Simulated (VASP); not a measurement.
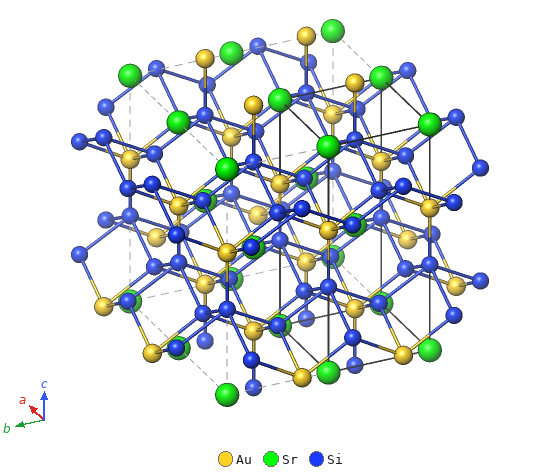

System SrSi₃Au (space group I4mm, No. 107); source of the atomic positions: the geometry relaxed with VASP Kohn-Sham DFT of a periodic cell, BLYP with D3(BJ), VASP PAW PBE potentials, recommended in VASP.

Bonds are taken as Au–Si below 2.9 Å and Si–Si below 2.8 Å; Sr is left out of the net, as the electropositive filling of the structure. Simplification: prune 0- and 1-connected atoms, fold 2-connected ones into links.

What kind of net remains, and which atoms are its nodes?

A binodal (4,5)-connected, three-periodic net: Si(4b) is a 4-connected node; Au and Si(2a) are 5-connected nodes, in the ratio 1:1.

Name the underlying net.

It is the tcs net, known from the Cr-Si framework of the ThCr2Si2 type with its Si-Si bonds.

Is the net interpenetrated?

It is a single net, without interpenetration.

Give the point symbol of each node (shortest cycle at each angle).

Si(4b): 4⁴·6²; Au and Si(2a): 4⁴·6⁶.

The simplified net, drawn on the atoms' positions. Nodes are coloured by topological kind. Edges to nodes outside the piece are drawn as stubs.

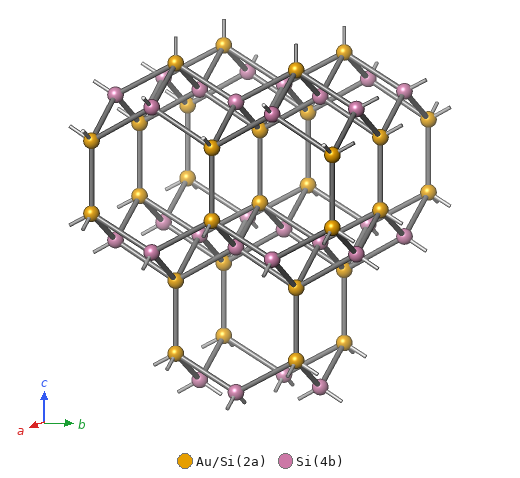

Timing: the BLYP+D3(BJ) cell relaxation behind this (5 atoms in its input) needed 24 min of wall time on one MPI rank of AMD EPYC 7R13 (Zen 3). Launch command: `mpirun -np 1 vasp_std > vasp.out`. The host was shared with other jobs, which can slow a run.
